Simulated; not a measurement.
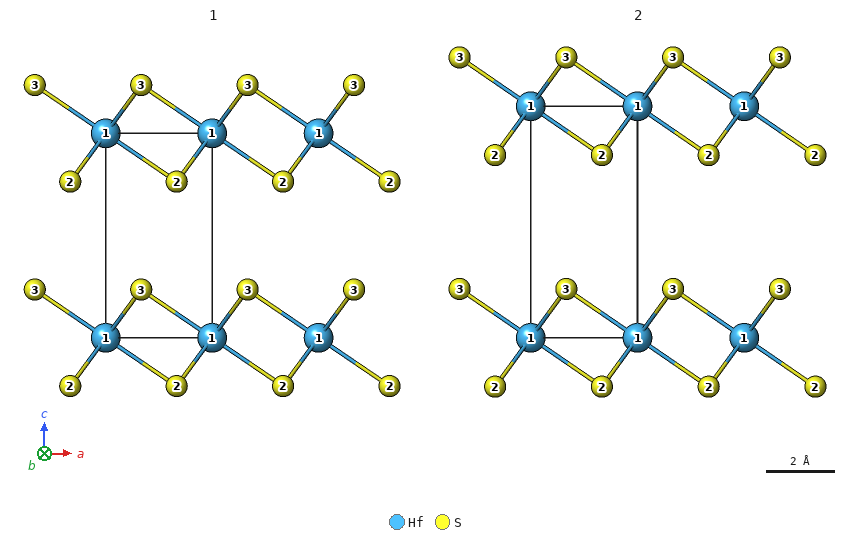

Two geometries of solid HfS2 (set up in P-3m1), drawn at one scale. One is the start of a relaxation, the other its converged end. Style: ball-and-stick. Shown: the cell of the calculation, repeated 2 × 1 × 1 with one cell outlined, along the b axis.

Theory: DFT PBE, scalar-relativistic, plane waves, PAW. Settings: plane-wave cutoff 420 eV; k-point mesh 12 × 12 × 6; occupations gaussian; smearing width 0.02 eV; no spin polarisation; cell and atoms relaxed; force threshold 0.005 eV/Å; at most 80 steps.

### Which of the two is the end point?

Structure 2 is the relaxed one. The energy falls by 24.4 meV per cell of the calculation in 9 accepted moves (11 points after the start). The largest force component goes from 0.22 to 0.001 eV/Å. Pressure: 1.85 GPa at the start and 0.00 GPa at the end. The SCF was repeated twice at an unchanged geometry on a basis and grid sized afresh for the cell, which shifted the energy by 1.9 meV per cell of the calculation at most. The largest moves relative to the cell, 0.17 Å, are those of S2 and S3. S2 goes along +c. Hf stays in place. The volume changes by +14.0 %, with a = b 3.640 → 3.651 Å (+0.3 %), c 6.056 → 6.857 Å (+13.2 %). Among the contacts that change: Hf1–S2 2.541 → 2.557 Å. The space group stays P-3m1 (No. 164).

Limits of the set-up: without a dispersion correction the spacing of layers or molecules that only dispersion holds together is unreliable.

Run time: a run of the PBE cell relaxation behind this (3 atoms in its input) took 96 s of wall time on one thread of Intel Xeon at 2.8 GHz (Skylake/Cascade Lake), with a peak memory of 0.51 GiB. Launch command: `dft run input.yaml --threads 1 --pin off --max-ram 3072MiB --backend cpu --events-out ev --progress --plain --runs-dir out`. The host was shared, and the program was a development build.
